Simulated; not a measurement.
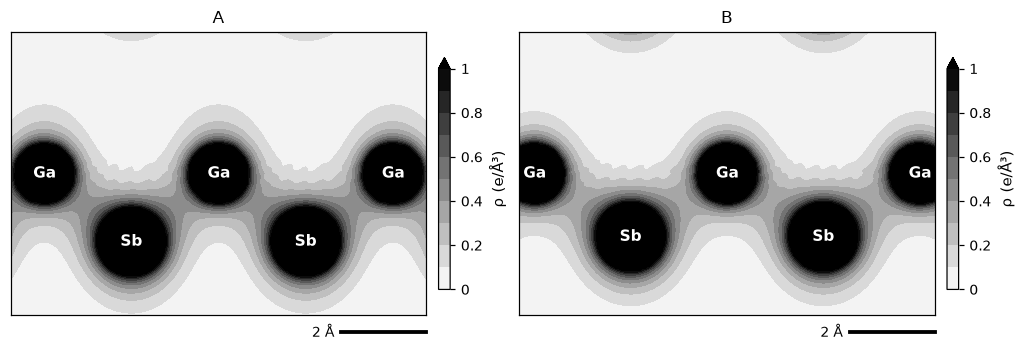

GaSb. The valence charge density (pseudo) of two cells that differ in size and shape, on the (11̄0) plane of each (indices in the axes of the calculation cell), at one length scale and on one colour scale; one has 27.1 and the other 30.8 Å³ an atom.

Space group I-4m2.

Level of theory: DFT r2SCAN, scalar-relativistic, plane waves, PAW.

The larger cell:

```xyz
2
Lattice="0.0000 3.2119 2.9825 3.2119 0.0000 2.9825 3.2119 3.2119 0.0000" Properties=species:S:1:pos:R:3 pbc="T T T"
Ga    0.0000    0.0000    0.0000
Sb    4.8179    4.8179    4.4738
```

The smaller cell: a = 4.331 Å, b = 4.331 Å, c = 4.110 Å, α = 61.68°, β = 61.68°, γ = 56.64°.

Question: Which is the denser cell? Describe the effect of the change.

Answer: Panel A is the smaller cell, by 12 % in volume. From the larger cell to the smaller, Ga–Sb goes from 2.72 to 2.61 Å, and the density at its midpoint from 0.39 to 0.45 e/Å³; the pressure goes from −3.0 to 3.6 GPa; the Kohn–Sham gap goes from 0.26 eV to 0.40 eV.

Of two timed runs behind this (r2SCAN single point; inputs of 2 atoms), the shorter needed 23 s of wall time and the longer 36 s, on one thread of Intel Xeon at 2.7 GHz. The hosts were shared, and the program was a development build.
